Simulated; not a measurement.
Geometry relaxation, with input and output: Si16C (part 3 of 3)

Si16C (defect cell, 17 atoms in the cell); DFT PBE, scalar-relativistic, plane waves, PAW, no spin polarisation; cutoff 420 eV, 2×2×2 k-mesh, Gaussian smearing of 0.01 eV. The structure derives from an entry of the Crystallography Open Database.

Trajectory as extended XYZ, continued:
```
17
Lattice="0.0000 5.4697 5.4697 5.4697 0.0000 5.4697 5.4697 5.4697 0.0000" Properties=species:S:1:pos:R:3:forces:R:3 step=9 energy=-10418.93322
Si    4.1374    4.1336    4.1384    0.0108  -0.0228   0.0376
Si    6.8608    6.9079    4.0458   -0.1114   0.1229  -0.1681
Si    6.8775    4.0643    6.8778   -0.1061  -0.1956   0.0677
Si    9.8624    6.7725    6.7826    0.1051   0.1128  -0.0428
Si    4.1358    6.8218    6.8010   -0.0121  -0.0029  -0.0734
Si    6.9088    9.5509    6.8811   -0.0230  -0.0294  -0.0887
Si    6.9088    6.8669    9.5204   -0.0017   0.0978  -0.0143
Si    9.8616    9.6397    9.6131   -0.0031   0.2690   0.3216
Si    2.8549    2.7450    2.7310    0.0040   0.0249   0.0220
Si    5.5665    5.4358    2.7996    0.0666  -0.0341   0.0000
Si    5.5802    2.7861    5.4246    0.0419  -0.0526   0.0174
Si    7.9215    5.4941    5.4606   -0.5217  -0.0205  -0.0028
Si    2.7155    5.4802    5.4665    0.1415  -0.0328   0.0225
Si    5.5699    8.1671    5.5050    0.0393   0.0891   0.0796
Si    5.5681    5.5154    8.1263    0.0762   0.0460   0.1237
Si    8.3225    8.2092    8.1921    0.3110  -0.0374   0.0579
C    -1.2451    0.0520   -0.0290   -0.0177  -0.3347  -0.3600
17
Lattice="0.0000 5.4697 5.4697 5.4697 0.0000 5.4697 5.4697 5.4697 0.0000" Properties=species:S:1:pos:R:3:forces:R:3 step=10 energy=-10419.05620
Si    4.1675    4.1300    4.1374    0.0074  -0.0267  -0.0580
Si    6.8021    6.9507    3.9938    0.0286   0.0271   0.1271
Si    6.8223    4.0133    6.9205    0.0782   0.1298   0.0741
Si    9.9025    6.7519    6.7384   -0.2536  -0.2450  -0.2044
Si    4.1576    6.8147    6.8050    0.0872   0.0960   0.1024
Si    6.9599    9.5272    6.8840    0.2586   0.0355   0.0788
Si    6.9595    6.8987    9.5158    0.3930  -0.0874  -0.0136
Si    9.8802    9.6864    9.6435   -0.0481  -0.0775   0.2354
Si    2.8643    2.7492    2.7357    0.1645  -0.0853  -0.0517
Si    5.5894    5.4211    2.7705   -0.0461  -0.0940  -0.1195
Si    5.6112    2.7695    5.4125   -0.1994  -0.0198  -0.0216
Si    7.7487    5.4911    5.4608   -0.4381   0.0281  -0.0216
Si    2.7593    5.4730    5.4655   -0.0736   0.0383  -0.0052
Si    5.5875    8.1931    5.5248   -0.1795   0.0147  -0.1126
Si    5.6037    5.5337    8.1693   -0.1377   0.0379  -0.1092
Si    8.4334    8.2071    8.1982    0.0277   0.0514  -0.0596
C    -1.4417    0.0321   -0.0386    0.3312   0.1770   0.1595
17
Lattice="0.0000 5.4697 5.4697 5.4697 0.0000 5.4697 5.4697 5.4697 0.0000" Properties=species:S:1:pos:R:3:forces:R:3 step=11 energy=-10419.10799
Si    4.1927    4.1170    4.1208    0.0218  -0.0099   0.0091
Si    6.7697    6.9668    3.9746    0.0173   0.0375  -0.0275
Si    6.8008    4.0057    6.9401    0.0208  -0.0006   0.0080
Si    9.8632    6.7313    6.7211   -0.0069   0.0102  -0.0014
Si    4.1927    6.8275    6.8222    0.0075  -0.0196   0.0099
Si    7.0131    9.5311    6.8793    0.0099   0.0286  -0.0130
Si    7.0215    6.8910    9.5172   -0.0119  -0.0052   0.0188
Si    9.8581    9.6933    9.6842   -0.0204   0.0431  -0.0352
Si    2.8782    2.7400    2.7326   -0.0174   0.0243   0.0017
Si    5.5922    5.4115    2.7311   -0.0142  -0.0437   0.0072
Si    5.6096    2.7394    5.4112   -0.0017  -0.0042  -0.0329
Si    7.6617    5.4959    5.4538   -0.0500  -0.0249   0.0248
Si    2.8086    5.4767    5.4680    0.0561   0.0039  -0.0246
Si    5.5909    8.2151    5.5269    0.0099  -0.0277   0.0469
Si    5.6011    5.5341    8.2019    0.0226   0.0028   0.0194
Si    8.4688    8.2148    8.1952    0.0177  -0.0154   0.0258
C    -1.5156    0.0513   -0.0432   -0.0610   0.0005  -0.0374
17
Lattice="0.0000 5.4697 5.4697 5.4697 0.0000 5.4697 5.4697 5.4697 0.0000" Properties=species:S:1:pos:R:3:forces:R:3 step=12 energy=-10419.10799
Si    4.1927    4.1170    4.1208    0.0215  -0.0099   0.0091
Si    6.7697    6.9668    3.9746    0.0171   0.0379  -0.0277
Si    6.8008    4.0057    6.9401    0.0207  -0.0008   0.0085
Si    9.8632    6.7313    6.7211   -0.0074   0.0088  -0.0028
Si    4.1927    6.8275    6.8222    0.0075  -0.0195   0.0099
Si    7.0131    9.5311    6.8793    0.0100   0.0286  -0.0132
Si    7.0215    6.8910    9.5172   -0.0117  -0.0054   0.0188
Si    9.8581    9.6933    9.6842   -0.0204   0.0441  -0.0339
Si    2.8782    2.7400    2.7326   -0.0174   0.0245   0.0017
Si    5.5922    5.4115    2.7311   -0.0146  -0.0437   0.0072
Si    5.6096    2.7394    5.4112   -0.0019  -0.0042  -0.0328
Si    7.6617    5.4959    5.4538   -0.0483  -0.0248   0.0249
Si    2.8086    5.4767    5.4680    0.0563   0.0039  -0.0248
Si    5.5909    8.2151    5.5269    0.0098  -0.0278   0.0469
Si    5.6011    5.5341    8.2019    0.0227   0.0029   0.0193
Si    8.4688    8.2148    8.1952    0.0178  -0.0156   0.0257
C    -1.5156    0.0513   -0.0432   -0.0616   0.0009  -0.0368
17
Lattice="0.0000 5.4697 5.4697 5.4697 0.0000 5.4697 5.4697 5.4697 0.0000" Properties=species:S:1:pos:R:3:forces:R:3 step=13 energy=-10419.12287
Si    4.2077    4.0832    4.1393    0.0038   0.0071   0.0117
Si    6.7074    6.9908    3.9530   -0.0468   0.0487  -0.0487
Si    6.8438    4.0138    6.9302   -0.0226   0.0054  -0.0039
Si    9.8468    6.7121    6.7131    0.0089   0.0351   0.0181
Si    4.2063    6.8058    6.8595    0.0057  -0.0128  -0.0074
Si    7.0300    9.5269    6.8857   -0.0121   0.0047  -0.0045
Si    7.0396    6.8771    9.5351    0.0186  -0.0064   0.0085
Si    9.8452    9.7001    9.6996    0.0150  -0.0151  -0.0326
Si    2.8754    2.7258    2.7492    0.0284  -0.0238   0.0215
Si    5.5722    5.3857    2.7230    0.0072  -0.0393   0.0239
Si    5.6323    2.7209    5.4335   -0.0012  -0.0218  -0.0089
Si    7.6312    5.5257    5.4200   -0.0483  -0.0050   0.0028
Si    2.8402    5.4657    5.4774    0.0028   0.0065  -0.0045
Si    5.5711    8.2216    5.5566    0.0074  -0.0268   0.0418
Si    5.6306    5.5109    8.2216    0.0010   0.0065   0.0220
Si    8.4791    8.2044    8.2084    0.0072   0.0173  -0.0253
C    -1.5516    0.1721   -0.1684    0.0250   0.0198  -0.0147
17
Lattice="0.0000 5.4697 5.4697 5.4697 0.0000 5.4697 5.4697 5.4697 0.0000" Properties=species:S:1:pos:R:3:forces:R:3 step=14 energy=-10419.10928 accepted=F
Si    4.2097    4.0343    4.1826   -0.0030  -0.0030  -0.0339
Si    6.6166    7.0254    3.9184   -0.0343   0.0103  -0.0166
Si    6.9018    4.0341    6.9081   -0.0137   0.0041  -0.0119
Si    9.8415    6.6924    6.7093   -0.0829  -0.0195  -0.1947
Si    4.2112    6.7595    6.9106   -0.0026   0.0403   0.0008
Si    7.0203    9.5245    6.8900   -0.0025  -0.0172   0.0111
Si    7.0832    6.8771    9.5376   -0.0147  -0.0130   0.0117
Si    9.8435    9.7039    9.7182   -0.0801   0.1794   0.0551
Si    2.8705    2.7040    2.7697    0.0173  -0.0242   0.0154
Si    5.5320    5.3428    2.7333    0.0202   0.0172  -0.0098
Si    5.6732    2.6931    5.4557   -0.0240   0.0223   0.0142
Si    7.6097    5.5750    5.3694    0.2411   0.0262  -0.0323
Si    2.8533    5.4526    5.4915    0.0093  -0.0070   0.0118
Si    5.5335    8.2094    5.6018    0.0053   0.0256  -0.0223
Si    5.6769    5.4867    8.2506   -0.0303   0.0025  -0.0295
Si    8.4993    8.2188    8.1963    0.0394  -0.0427   0.0290
C    -1.5687    0.3091   -0.3062   -0.0443  -0.2008   0.2015
17
Lattice="0.0000 5.4697 5.4697 5.4697 0.0000 5.4697 5.4697 5.4697 0.0000" Properties=species:S:1:pos:R:3:forces:R:3 step=15 energy=-10419.12729
Si    4.2073    4.0634    4.1555    0.0036  -0.0110   0.0007
Si    6.6659    7.0192    3.9249    0.0087  -0.0081   0.0083
Si    6.8589    4.0345    6.9096    0.0094  -0.0012   0.0017
Si    9.8454    6.6993    6.7171    0.0014  -0.0102  -0.0018
Si    4.2067    6.7887    6.8807    0.0044  -0.0010   0.0113
Si    7.0347    9.5229    6.8906   -0.0116   0.0043  -0.0029
Si    7.0548    6.8749    9.5388   -0.0121   0.0060  -0.0057
Si    9.8470    9.6960    9.7135   -0.0088  -0.0023   0.0060
Si    2.8716    2.7282    2.7464   -0.0041   0.0155  -0.0149
Si    5.5638    5.3624    2.7309   -0.0157   0.0174  -0.0074
Si    5.6419    2.7061    5.4440    0.0158  -0.0044   0.0000
Si    7.6221    5.5554    5.3844    0.0093   0.0143  -0.0094
Si    2.8470    5.4607    5.4833   -0.0006  -0.0022   0.0003
Si    5.5638    8.2128    5.5819   -0.0137   0.0056  -0.0202
Si    5.6421    5.5007    8.2376    0.0172  -0.0024   0.0029
Si    8.4907    8.2048    8.2069    0.0221  -0.0132   0.0265
C    -1.5563    0.2127   -0.2091   -0.0254  -0.0072   0.0048
17
Lattice="0.0000 5.4697 5.4697 5.4697 0.0000 5.4697 5.4697 5.4697 0.0000" Properties=species:S:1:pos:R:3:forces:R:3 step=16 energy=-10419.12729
Si    4.2065    4.0600    4.1547    0.0030  -0.0061   0.0007
Si    6.6645    7.0180    3.9217    0.0076  -0.0016   0.0092
Si    6.8589    4.0333    6.9070    0.0101   0.0008   0.0032
Si    9.8475    6.7009    6.7203   -0.0035  -0.0072  -0.0029
Si    4.2083    6.7873    6.8794    0.0008   0.0006   0.0074
Si    7.0353    9.5207    6.8894   -0.0106   0.0027  -0.0060
Si    7.0557    6.8733    9.5372   -0.0071   0.0016  -0.0040
Si    9.8447    9.7002    9.7162   -0.0004  -0.0077   0.0078
Si    2.8710    2.7267    2.7436   -0.0003   0.0128  -0.0126
Si    5.5635    5.3588    2.7302   -0.0100   0.0174  -0.0013
Si    5.6429    2.7036    5.4422    0.0115  -0.0004   0.0043
Si    7.6206    5.5668    5.3934    0.0032  -0.0006  -0.0185
Si    2.8478    5.4592    5.4824   -0.0008  -0.0026   0.0035
Si    5.5632    8.2125    5.5790   -0.0132   0.0093  -0.0109
Si    5.6427    5.4985    8.2367    0.0134   0.0046   0.0032
Si    8.4924    8.2066    8.2096    0.0138  -0.0168   0.0144
C    -1.5581    0.2163   -0.2060   -0.0176  -0.0070   0.0023
```

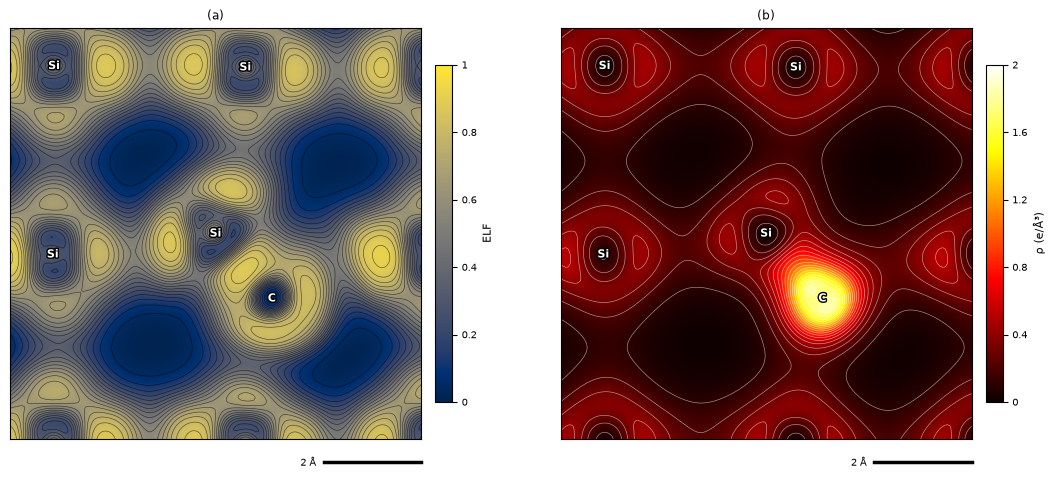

**Figure 1.** (a) electron localisation function; (b) valence charge density (pseudo) on the (101) plane of the calculation cell. The section cuts through Si and C sites. Away from the nuclei the density in this plane falls to 0.02 e/Å³ at its lowest. The plotted fields are those of the smooth pseudo-waves, so they aren't physical inside the PAW spheres.

This output came from the following input.

Input:
```yaml
crystal:
  lattice:
    - [0.0, 5.4696766497, 5.4696766497]
    - [5.4696766497, 0.0, 5.4696766497]
    - [5.4696766497, 5.4696766497, 0.0]
  atoms:
    - { symbol: Si, position: [0.375, 0.375, 0.375] }
    - { symbol: Si, position: [0.375, 0.375, 0.875] }
    - { symbol: Si, position: [0.375, 0.875, 0.375] }
    - { symbol: Si, position: [0.3734979249, 0.8743417642, 0.8819399441] }
    - { symbol: Si, position: [0.875, 0.375, 0.375] }
    - { symbol: Si, position: [0.8785238492, 0.3736661688, 0.8735149525] }
    - { symbol: Si, position: [0.8797093409, 0.8710149128, 0.3777866529] }
    - { symbol: Si, position: [0.888351193, 0.8711129402, 0.875514106] }
    - { symbol: Si, position: [0.25, 0.25, 0.25] }
    - { symbol: Si, position: [0.2483320175, 0.2478887985, 0.7482193597] }
    - { symbol: Si, position: [0.2588795276, 0.7464812644, 0.236853133] }
    - { symbol: Si, position: [0.2475828281, 0.7493137475, 0.7594555063] }
    - { symbol: Si, position: [0.7503390619, 0.2381885643, 0.2556435909] }
    - { symbol: Si, position: [0.7402470673, 0.2497994969, 0.7565829802] }
    - { symbol: Si, position: [0.7419485927, 0.7523309198, 0.2571967971] }
    - { symbol: Si, position: [0.75, 0.75, 0.75] }
    - { symbol: C, position: [0.0033834697, -0.0063719849, 0.0009614434] }
  host:
    lattice:
      - [0.0, 2.7348383248, 2.7348383248]
      - [2.7348383248, 0.0, 2.7348383248]
      - [2.7348383248, 2.7348383248, 0.0]
    atoms:
      - { symbol: Si, position: [0.75, 0.75, 0.75] }
      - { symbol: Si, position: [0.5, 0.5, 0.5] }
basis:
  ecutwfc: 420
  xc_grid: 2
kpoints:
  mp_grid: { grid: [2, 2, 2], shift: [0.0, 0.0, 0.0] }
hamiltonian:
  xc: pbe
scf:
  occupations: { method: gaussian, width: 0.01 }
output:
  forces: true
  stress: false
  eigenvalues: true
  charged_corrections:
    defect_position: [0.0, 0.0, 0.0]
    epsilon: [[12.9813, 0.0, 0.0], [0.0, 12.9813, 0.0], [0.0, 0.0, 12.9813]]
  write_density: true
  write_potential: true
  elf: true
  volumetric_format: npy
relax:
  adjacent_minimum: "off"
  f_tol: 0.025
  max_steps: 45
```

Launch command:
```bash
dft run input.yaml --threads 2 --pin off --max-ram 5120MiB --backend cpu --events-out ev --progress --plain --runs-dir out
```

Key numbers:

```csv
quantity,value
outcome,converged
electrons treated,68
free energy,−10419.1273 eV
Fermi energy,6.591 eV
gap on the k-point mesh,none (metallic)
final volume,327.28 Å³
largest force (length of the vector) at the end,0.026 eV/Å
hardware,"2 threads of Intel Xeon @ 2.70GHz, 189 GiB of memory available, shared host"
wall time,93 s (CPU time 2.9 min)
peak memory,0.68 GiB
```

The k-point mesh may be coarse for a cell of this size, so the results may not be converged.
